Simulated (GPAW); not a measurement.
# ScAg (Pm-3m) in GPAW: convergence with convergence criteria

Aim: find how far convergence criteria must go before the results for ScAg settle, at PBE. This setting moves, with any that are tied to it; all else stays.

Program: GPAW 26.7.0. These are calculated values, not measurements. Logs are shortened: lines on timing, memory, paths and dates and some standing lists are left out, and cuts for length are marked. The log counts tension as positive stress, the text compression.

### 1 The structure

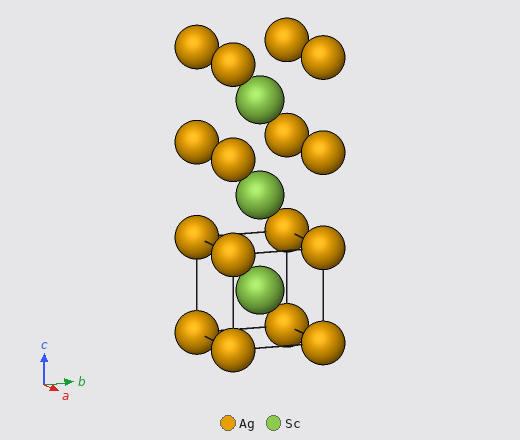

The structure, seen slightly off an axis (silver amber, scandium green).

### 2 With convergence criteria density=0.001 energy=0.01 eigenstates=0.0001

File run.py:

```python
from ase import Atoms
from ase.dft.bandgap import bandgap
from ase.io import write
from ase.units import GPa
from gpaw import GPAW, PW

atoms = Atoms(['Ag', 'Sc'],
              cell=[[3.412, 0.0, 0.0],
                    [0.0, 3.412, 0.0],
                    [0.0, 0.0, 3.412]],
              scaled_positions=[[0.0, 0.0, 0.0],
                                [0.5, 0.5, 0.5]],
              pbc=True)

calc = GPAW(mode=PW(600),
            xc='PBE',
            kpts={'size': (8, 8, 8), 'gamma': True},
            occupations={'name': 'fermi-dirac', 'width': 0.05},
            nbands=27,
            convergence={'density': 0.001, 'energy': 0.01, 'eigenstates': 0.0001},
            maxiter=100,
            txt='gpaw.txt')
atoms.calc = calc
energy = atoms.get_potential_energy()
forces = atoms.get_forces()
stress = atoms.get_stress()
calc.write('gs.gpw')
write('result.traj', atoms)
print(f'Energy: {energy:.6f} eV')
print('Forces (eV/A):')
print(forces.round(4))
print('Stress (GPa):', (stress / GPa).round(3))
print('Fermi level:', round(calc.get_fermi_level(), 4), 'eV')
print(f'Gap: {bandgap(calc)[0]:.4f} eV, direct: {bandgap(calc, direct=True)[0]:.4f} eV')
```

Potentials or basis: GPAW PAW data sets (gpaw-data 1.2.1), pw.

Launch:

```sh
$ OMP_NUM_THREADS=1 python run.py
```

gpaw.txt:

```text
__  _  _
 | _ |_)|_||  |
 |__||  | ||/\| - 26.7.0

Input parameters:
  mode=PW(ecut=600.0),
  convergence={'density': 0.001, 'energy': 0.01, 'eigenstates': 0.0001},
  kpts=MonkhorstPack(size=(8, 8, 8), gamma=True),
  maxiter=100,
  nbands=27,
  occupations=Occupations(name='fermi-dirac', width=0.05),
  xc=XC(name='PBE')

Diagonalizing LCAO Hamiltonian
Converting LCAO to pw mode
   .-------.
  /|       |
 * |       |
 | |  Sc   |
 | .-------.
 |/       /
 Ag------*

Atoms  # Å, Bohr magnetons
|   | symbol |        x |        y |        z |    initial magnetic moments |
|---|--------|----------|----------|----------|-----------------------------|
| 0 |     Ag | 0.000000 | 0.000000 | 0.000000 | ( 0.0000,  0.0000,  0.0000) |
| 1 |     Sc | 1.706000 | 1.706000 | 1.706000 | ( 0.0000,  0.0000,  0.0000) |

Unit cell  # Å
| periodic |        x |        y |        z |  lengths |    angles |
|----------|----------|----------|----------|----------|-----------|
|      yes | 3.412000 | 0.000000 | 0.000000 | 3.412000 | 90.000000 |
|      yes | 0.000000 | 3.412000 | 0.000000 | 3.412000 | 90.000000 |
|      yes | 0.000000 | 0.000000 | 3.412000 | 3.412000 | 90.000000 |

Number of symmetries: 48
Symmetry operations  # r_c * U_cc + t_c -> r_c
|    | kind |            matrix            |
|----|------|------------------------------|
|  0 |  E   |  1, 0, 0,  0, 1, 0,  0, 0, 1 |
|  1 |  σ   |  1, 0, 0,  0, 1, 0,  0, 0,-1 |
|  2 |  σ   |  1, 0, 0,  0, 0, 1,  0, 1, 0 |
|  3 |  C4  |  1, 0, 0,  0, 0, 1,  0,-1, 0 |
|  4 |  C4  |  1, 0, 0,  0, 0,-1,  0, 1, 0 |
|  5 |  σ   |  1, 0, 0,  0, 0,-1,  0,-1, 0 |
|  6 |  σ   |  1, 0, 0,  0,-1, 0,  0, 0, 1 |
|  7 |  C2  |  1, 0, 0,  0,-1, 0,  0, 0,-1 |
|  8 |  σ   |  0, 1, 0,  1, 0, 0,  0, 0, 1 |
|  9 |  C2  |  0, 1, 0,  1, 0, 0,  0, 0,-1 |
| 10 |  C3  |  0, 1, 0,  0, 0, 1,  1, 0, 0 |
| 11 |  S6  |  0, 1, 0,  0, 0, 1, -1, 0, 0 |
| 12 |  S6  |  0, 1, 0,  0, 0,-1,  1, 0, 0 |
| 13 |  C3  |  0, 1, 0,  0, 0,-1, -1, 0, 0 |
| 14 |  C4  |  0, 1, 0, -1, 0, 0,  0, 0, 1 |
| 15 |  S4  |  0, 1, 0, -1, 0, 0,  0, 0,-1 |
| 16 |  C3  |  0, 0, 1,  1, 0, 0,  0, 1, 0 |
| 17 |  S6  |  0, 0, 1,  1, 0, 0,  0,-1, 0 |
| 18 |  σ   |  0, 0, 1,  0, 1, 0,  1, 0, 0 |
| 19 |  C4  |  0, 0, 1,  0, 1, 0, -1, 0, 0 |
| 20 |  C2  |  0, 0, 1,  0,-1, 0,  1, 0, 0 |
| 21 |  S4  |  0, 0, 1,  0,-1, 0, -1, 0, 0 |
| 22 |  S6  |  0, 0, 1, -1, 0, 0,  0, 1, 0 |
| 23 |  C3  |  0, 0, 1, -1, 0, 0,  0,-1, 0 |
| 24 |  S6  |  0, 0,-1,  1, 0, 0,  0, 1, 0 |
| 25 |  C3  |  0, 0,-1,  1, 0, 0,  0,-1, 0 |
| 26 |  C4  |  0, 0,-1,  0, 1, 0,  1, 0, 0 |
| 27 |  σ   |  0, 0,-1,  0, 1, 0, -1, 0, 0 |
| 28 |  S4  |  0, 0,-1,  0,-1, 0,  1, 0, 0 |
| 29 |  C2  |  0, 0,-1,  0,-1, 0, -1, 0, 0 |
| 30 |  C3  |  0, 0,-1, -1, 0, 0,  0, 1, 0 |
| 31 |  S6  |  0, 0,-1, -1, 0, 0,  0,-1, 0 |
| 32 |  C4  |  0,-1, 0,  1, 0, 0,  0, 0, 1 |
| 33 |  S4  |  0,-1, 0,  1, 0, 0,  0, 0,-1 |
| 34 |  S6  |  0,-1, 0,  0, 0, 1,  1, 0, 0 |
| 35 |  C3  |  0,-1, 0,  0, 0, 1, -1, 0, 0 |
| 36 |  C3  |  0,-1, 0,  0, 0,-1,  1, 0, 0 |
| 37 |  S6  |  0,-1, 0,  0, 0,-1, -1, 0, 0 |
| 38 |  σ   |  0,-1, 0, -1, 0, 0,  0, 0, 1 |
| 39 |  C2  |  0,-1, 0, -1, 0, 0,  0, 0,-1 |
| 40 |  σ   | -1, 0, 0,  0, 1, 0,  0, 0, 1 |
| 41 |  C2  | -1, 0, 0,  0, 1, 0,  0, 0,-1 |
| 42 |  C2  | -1, 0, 0,  0, 0, 1,  0, 1, 0 |
| 43 |  S4  | -1, 0, 0,  0, 0, 1,  0,-1, 0 |
| 44 |  S4  | -1, 0, 0,  0, 0,-1,  0, 1, 0 |
| 45 |  C2  | -1, 0, 0,  0, 0,-1,  0,-1, 0 |
| 46 |  C2  | -1, 0, 0,  0,-1, 0,  0, 0, 1 |
| 47 |  i   | -1, 0, 0,  0,-1, 0,  0, 0,-1 |

BZ-sampling:
  Number of BZ points: 512
  Number of IBZ points: 35

  Monkhorst-Pack size: [8, 8, 8]
  Monkhorst-Pack shift: [0.0625, 0.0625, 0.0625]

K-points  # in reciprocal-cell coordinates
|     |                                coordinates |     weight |
|-----|--------------------------------------------|------------|
|   0 | (  0.00000000,   0.00000000,   0.00000000) | 0.00195312 |
|   1 | (  0.12500000,   0.00000000,   0.00000000) | 0.01171875 |
|   2 | (  0.12500000,   0.12500000,   0.00000000) | 0.02343750 |
|   3 | (  0.12500000,   0.12500000,   0.12500000) | 0.01562500 |
|   4 | (  0.25000000,   0.00000000,   0.00000000) | 0.01171875 |
|   5 | (  0.25000000,   0.12500000,   0.00000000) | 0.04687500 |
|   6 | (  0.25000000,   0.12500000,   0.12500000) | 0.04687500 |
|   7 | (  0.25000000,   0.25000000,   0.00000000) | 0.02343750 |
|   8 | (  0.25000000,   0.25000000,   0.12500000) | 0.04687500 |
|   9 | (  0.25000000,   0.25000000,   0.25000000) | 0.01562500 |
| ... |                                            |            |
|  34 | (  0.50000000,   0.50000000,   0.50000000) | 0.00195312 |

Plane wave coefficients: 1357
Cutoff: 600.0 eV

Spin-components: 1 (collinear spins)
Bands:           27
Projectors:      12
Spin-degeneracy: 2
Datatype:        complex128

Parallelization:
  kpt:    1
  domain: 1
  band:   1

Density:
  Valence electrons: 28.0
  Components: 1
  Grid points: [20 20 20]
  Charge: 0.0  # |e|

Potential:
  Grid points: [20 20 20]

species:
  Ag:
    name:    Silver
    Z:       47.0
    valence: 17
    core:    30
    charge:  0.0  # [|e|]
    compensation charges:
      type: gauss
      rc: 0.40  # [Å]
      lmax: 2
    cutoffs:
      filter: 2.35  # [Å]
      core: 2.19  # [Å]
    projectors
    | kind |    occ | energy [eV] | rcut [Å] |
    |------|--------|-------------|----------|
    |   5s |  1.000 |      -4.401 |    1.286 |
    |   4p |  6.000 |     -58.577 |    1.328 |
    |   5p |  0.000 |      -0.738 |    1.328 |
    |   4d | 10.000 |      -7.446 |    1.180 |
    |    s |        |      22.811 |    1.286 |
    |    d |        |      19.766 |    1.180 |

    Using partial waves for Ag as LCAO basis

  Sc:
    name:    Scandium
    Z:       21.0
    valence: 11
    core:    10
    charge:  0.0  # [|e|]
    compensation charges:
      type: gauss
      rc: 0.39  # [Å]
      lmax: 2
    cutoffs:
      filter: 2.14  # [Å]
      core: 1.08  # [Å]
    projectors
    | kind |    occ | energy [eV] | rcut [Å] |
    |------|--------|-------------|----------|
    |   3s |  2.000 |     -55.031 |    1.228 |
    |   4s |  2.000 |      -4.183 |    1.228 |
    |   3p |  6.000 |     -33.625 |    1.281 |
    |   4p |  0.000 |      -1.467 |    1.281 |
    |   3d |  1.000 |      -3.233 |    1.196 |
    |    d |        |      23.979 |    1.196 |

    Using partial waves for Sc as LCAO basis

Reference energy: -165386.709474  # eV

eigensolver:
  PPCG
  Converge bands: occupied
  niter=2

density mixing:
  MSR1-Mixer
  Pratt-step length: 0.05
  Maximum mixing coefficient: 0.75
  Old densities: 10
  SVD Regularization: 0.005
  Good broyden scale: 1.0
  Trust region scale: 1.0
  Backstep threshold: 4.0
  History deletion threshold: 6.0
  Fourier metric: weight=20.0, sigma=0.015

occupation numbers:
  Fermi-Dirac:
    width: 0.0500  # eV

poisson solver:
  ecut: 4800.0  # eV

xc functional:
  name: PBE with 2 nearest neighbor stencil

convergence criteria:
- Maximum integral of absolute [dens]ity change: 0.001 electrons / valence electron
- Maximum [total energy] change in last 3 cyles: 0.01 eV / valence electron
- Maximum integral of absolute [eigenst]ate change: 0.0001 eV^2 / valence electron
maximum number of iterations: 100

SCF iterations
|iter     | |      energy | eigst |  dens |
|---------|-|-------------|-------|-------|
|iter:   1| |   -9.208039 | +0.05 |       |
|iter:   2| |   -8.838494 | -1.88 | -1.15 |
|iter:   3| |   -8.180071 | -1.94 | -1.22 |
|iter:   4| |   -8.139267 | -2.69 | -1.68 |
|iter:   5| |   -8.135992c| -3.85 | -2.06 |
|iter:   6| |   -8.135845c| -3.97 | -2.43 |
|iter:   7| |   -8.135746c| -4.50c| -3.27c|

Converged in 7 steps
Energy contributions relative to reference atoms: (reference = -165386.709474)

Energy contributions:
  Kinetic:          -6.314343
  Coulomb:           3.867407
  Zero:              0.429475
  External:          0.000000
  Xc:               -6.111419
  Entropy:          -0.013735
  Spinorbit:         0.000000
  ----------------------------
  Free energy:      -8.142614
  Extrapolated:     -8.135746

dipole moment: (-10.827349, -10.827349, -10.827349)  # |e|*Ang

Fermi level: 7.627
Eigenvalues  # (at kpt = [0.000, 0.000, 0.000])
| band index |      eig [eV] | occ [0-2] |
|------------|---------------|-----------|
|          0 |       -48.550 |     2.000 |
|        ... |               |           |
|          5 |       -21.110 |     2.000 |
|          6 |       -21.110 |     2.000 |
|          7 |         0.717 |     2.000 |
|          8 |         1.843 |     2.000 |
|          9 |         1.843 |     2.000 |
|         10 |         2.864 |     2.000 |
|         11 |         2.864 |     2.000 |
|         12 |         2.864 |     2.000 |
|         13 |         8.098 |     0.000 |
|         14 |         8.098 |     0.000 |
|         15 |        10.203 |     0.000 |
|         16 |        10.203 |     0.000 |
|         17 |        10.203 |     0.000 |
|         18 |        13.898 |     0.000 |
|         19 |        13.898 |     0.000 |
|         20 |        13.898 |     0.000 |
|        ... |               |           |
|         26 |        23.502 |     0.000 |

No gap
No difference between direct/indirect transitions

Forces  # eV/Ang
|       x |       y |       z |
|---------|---------|---------|
| 0.00000 | 0.00000 | 0.00000 |  # Ag   0
| 0.00000 | 0.00000 | 0.00000 |  # Sc   1

Stress tensor  # eV/Ang^3
|         x |         y |         z |
|-----------|-----------|-----------|
| -0.009633 |  0.000000 |  0.000000 |
|  0.000000 | -0.009633 |  0.000000 |
|  0.000000 |  0.000000 | -0.009633 |

# Writing to gs.gpw (mode='')
```

stdout:

```text
Energy: -8.135746 eV
Forces (eV/A):
[[0. 0. 0.]
 [0. 0. 0.]]
Stress (GPa): [-1.543 -1.543 -1.543  0.     0.     0.   ]
Fermi level: 7.6269 eV
Gap: 0.0000 eV, direct: 0.0000 eV
```

It took 15 s on 1 thread of Arm Neoverse V1, shared host; peak memory 0.16 GiB.

Results:

```
Free energy            : -8.1426 eV
Pressure               : 1.5 GPa
Band gap on the k mesh : none (metal or under the smearing width)
```

### 3 With convergence criteria default

Changes to run.py since step 2:

```diff
@@ -19,3 +19,2 @@
             nbands=27,
-            convergence={'density': 0.001, 'energy': 0.01, 'eigenstates': 0.0001},
             maxiter=100,
```

Potentials or basis: GPAW PAW data sets (gpaw-data 1.2.1), pw.

Launch:

```sh
$ OMP_NUM_THREADS=1 python run.py
```

Wall time 19 s (1 thread of Arm Neoverse V1, shared host); peak memory 0.16 GiB.

It converged, with:

```yaml
Free_energy: -8.1426 eV
Pressure: 1.6 GPa
Band_gap_on_the_k_mesh: none (metal or under the smearing width)
```

### 4 With convergence criteria density=1e-05 energy=1e-05

Changes to run.py since step 3:

```diff
@@ -19,2 +19,3 @@
             nbands=27,
+            convergence={'density': 1e-05, 'energy': 1e-05},
             maxiter=100,
```

Launch:

```sh
$ OMP_NUM_THREADS=1 python run.py
```

It took 20 s on 1 thread of Arm Neoverse V1, shared host; peak memory 0.16 GiB.

It converged, with:

```
Free energy            : -8.1426 eV
Pressure               : 1.6 GPa
Band gap on the k mesh : none (metal or under the smearing width)
```

### 5 With convergence criteria density=1e-05 forces=0.0001

Changes to run.py since step 4:

```diff
@@ -19,3 +19,3 @@
             nbands=27,
-            convergence={'density': 1e-05, 'energy': 1e-05},
+            convergence={'density': 1e-05, 'forces': 0.0001},
             maxiter=100,
```

Launch:

```sh
$ OMP_NUM_THREADS=1 python run.py
```

It took 21 s on 1 thread of Arm Neoverse V1, shared host; peak memory 0.16 GiB.

Results (log left out):

- Free energy: -8.1426 eV
- Pressure: 1.6 GPa
- Band gap on the k mesh: none (metal or under the smearing width)

### 6 With convergence criteria density=1e-06 energy=1e-06 eigenstates=1e-10

Changes to run.py since step 5:

```diff
@@ -19,3 +19,3 @@
             nbands=27,
-            convergence={'density': 1e-05, 'forces': 0.0001},
+            convergence={'density': 1e-06, 'energy': 1e-06, 'eigenstates': 1e-10},
             maxiter=100,
```

Potentials or basis: GPAW PAW data sets (gpaw-data 1.2.1), pw.

Launch:

```sh
$ OMP_NUM_THREADS=1 python run.py
```

Run time: 23 s. Hardware: 1 thread of Arm Neoverse V1, shared host; peak memory 0.16 GiB.

The run converged. Its results:

| Item | Value |
| --- | --- |
| Free energy | -8.1426 eV |
| Pressure | 1.6 GPa |
| Band gap on the k mesh | none (metal or under the smearing width) |

### 7 Summary

```tsv
convergence criteria	energy less the tightest run, at zero smearing (meV/atom)	SCF cycles	CPU time (s)	peak memory (GiB)
density=0.001 energy=0.01 eigenstates=0.0001	-0.01	7	15	0.16
default	0.00	9	19	0.16
density=1e-05 energy=1e-05	0.00	10	20	0.16
density=1e-05 forces=0.0001	0.00	11	21	0.16
density=1e-06 energy=1e-06 eigenstates=1e-10	0.00	11	23	0.16
```

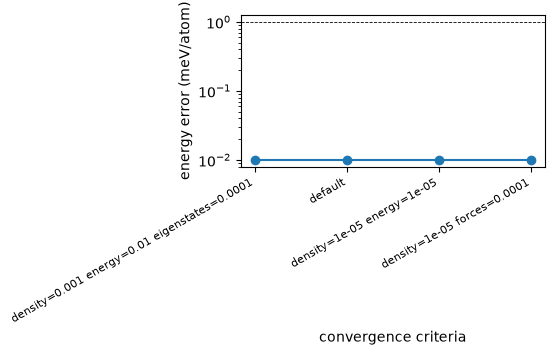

Size of the energy error against the tightest run, which is left out; errors under 0.01 meV/atom are drawn at 0.01, and the dashed line marks 1 meV/atom.

Against the tightest run, the energy stays within 1 meV/atom from density=0.001 energy=0.01 eigenstates=0.0001 on. The tightest run that finished is the yardstick and may itself not be fully converged.
